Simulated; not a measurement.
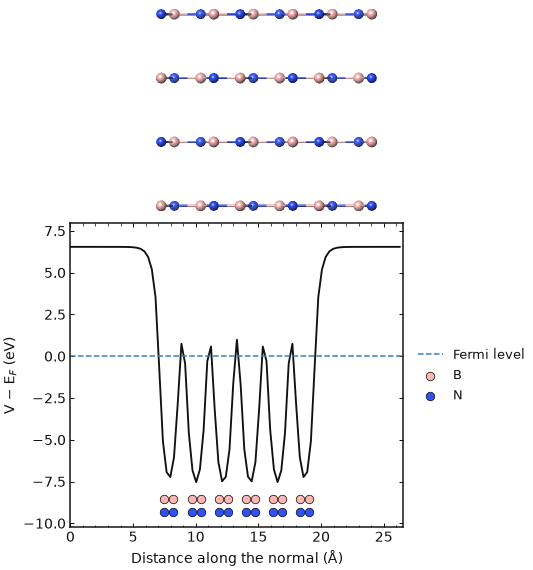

Plane-averaged electrostatic potential energy of an electron across the slab; circles at the bottom mark the heights of the atoms. The structure is drawn too. System: a (100) slab cut from BN (P6_3/mmc), unrelaxed, ended by BN planes, 24 atoms in the cell. Computed with an electronic-structure code: DFT PBEsol, scalar-relativistic, plane waves, PAW, no spin polarisation, 11×4×1 k mesh, 420 eV cutoff.

The work function is 6.54 eV, the same on both faces. The two vacuum levels agree, so the slab has no net dipole along its normal. The outermost atoms are 11.6 Å apart, which leaves 15.0 Å of vacuum in a cell 26.6 Å high.

The atoms aren't at rest in this cell (largest force 2.7 eV/Å), so the relaxed material can differ.

Time and hardware: the PBEsol single point behind this (24 atoms in its input) took 53 s of wall time on 2 threads of Intel Xeon Platinum 8375C (Ice Lake), with a peak memory of 1 GiB. The host was shared with other jobs. The program was a development build.
